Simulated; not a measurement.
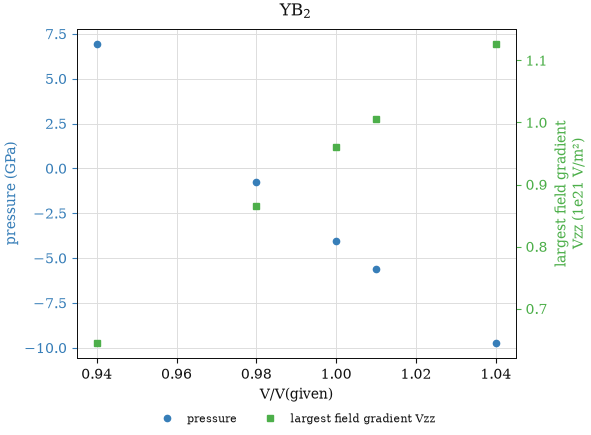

Plotted: pressure and largest field gradient Vzz against V/V(given) for YB₂, space group P6/mmm (No. 191).

Cell as given: a = 3.304 Å, b = 3.304 Å, c = 3.846 Å, α = 90.00°, β = 90.00°, γ = 120.00°; 3 atoms.

How it was computed, with an electronic-structure code: periodic Kohn-Sham DFT of a crystal at fixed atoms, scaled to the stated factor times the given cell; pressure positive in compression. Level: PBEsol.

- method: all-electron PAW
- relativity: scalar
- k mesh: 11×11×9
- occupations: Fermi–Dirac
- smearing width: 0.03 eV
- nucleus: Gaussian

V(given) is 12.12 Å³/atom.

**How does the pressure vary with V/V(given)?**

It falls from 7.0 GPa at V/V(given) 0.94 to −9.8 GPa at 1.04, and changes sign near 0.98.

**What does the largest field gradient Vzz do across the range?**

It rises from 0.644 1e21 V/m² at V/V(given) 0.94 to 1.127 1e21 V/m² at 1.04.

**What does the calculation give for the volume at zero pressure from a fit of the pressures?**

11.8 Å³/atom.

**What does the calculation give for the bulk modulus from that fit?**

174 GPa.

Note: no gap: field gradients move with the k mesh; the atomic fractions, and in a volume scan the shape, are frozen while scaling, which makes layered, chain and framework solids too stiff.

Cost: 5 timed runs behind this (inputs of 3 atoms) took 8 to 12 s of wall time each (median 8.2 s), on one thread of Arm Neoverse V1. Launch command: `dft run input.yaml --threads 1 --pin off --max-ram 4096MiB --backend cpu --events-out ev --progress --plain --runs-dir out`. The hosts were shared, so the times are rough. The program was a development build.
